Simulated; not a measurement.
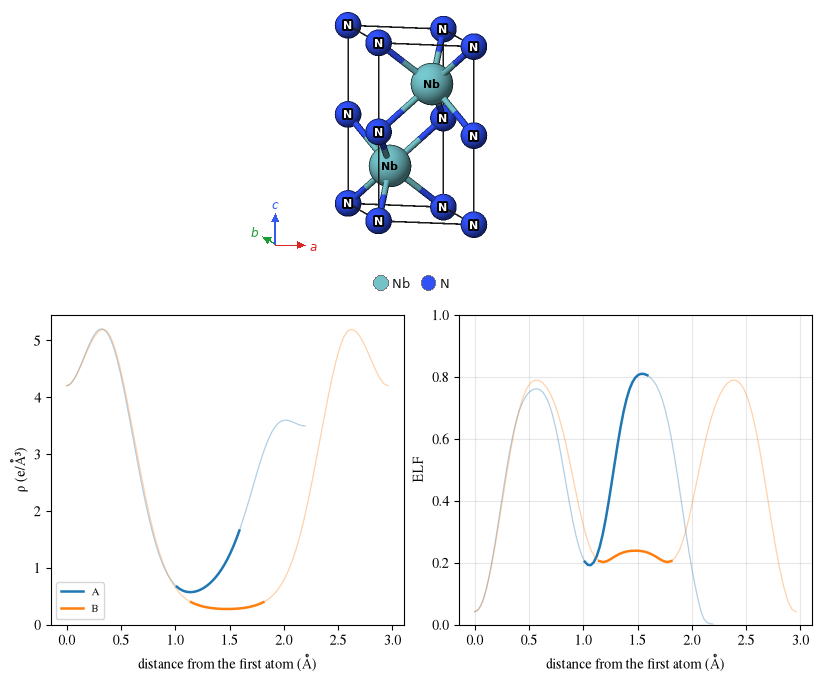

Figure 1: NbN. Valence electron density and electron localisation function along straight lines between neighbouring atoms. Thin, pale parts lie inside the atomic spheres. The structure is drawn too.

Space group P6₃/mmc.

All numbers below come from DFT PBEsol, scalar-relativistic, plane waves, PAW.

The density is the valence pseudo-density of a PAW calculation; it isn't the true density close to the nuclei.

```cif
data_structure
_symmetry_space_group_name_H-M 'P 1'
_symmetry_Int_Tables_number 1
_cell_length_a 2.9583
_cell_length_b 2.9583
_cell_length_c 5.5095
_cell_angle_alpha 90.000
_cell_angle_beta 90.000
_cell_angle_gamma 120.000
_cell_volume 41.76
loop_
_atom_site_label
_atom_site_type_symbol
_atom_site_fract_x
_atom_site_fract_y
_atom_site_fract_z
_atom_site_occupancy
Nb1 Nb 0.33333 0.66667 0.25000 1
Nb2 Nb 0.66667 0.33333 0.75000 1
N1 N 0.00000 0.00000 0.00000 1
N2 N 0.00000 0.00000 0.50000 1
```

Which curve belongs to which contact (Nb–N and Nb–Nb)? The first atom named is at distance zero.

Answer. Curve A: Nb–N (2.19 Å): ρ is about 0.58 e/Å³ halfway; the ELF peaks at about 0.80 in the valence shell of N, 0.7 Å from its nucleus, and drops to about 0.20 between the two atoms; no localised pair shows between them. Curve B: Nb–Nb (2.96 Å): ρ is about 0.27 e/Å³ halfway; the ELF is about 0.25 at the midpoint (no shared electron pair shows on this line).

Time and hardware: a run of the PBEsol cell relaxation behind this (4 atoms in its input) took 57 s (wall time) on one thread of Arm Neoverse V2, with a peak memory of 0.42 GiB. Launch command: `dft run input.yaml --threads 1 --pin off --max-ram 4096MiB --backend cpu --events-out ev --progress --plain --runs-dir out`. The host was shared, so the time is rough. The program was a development build.
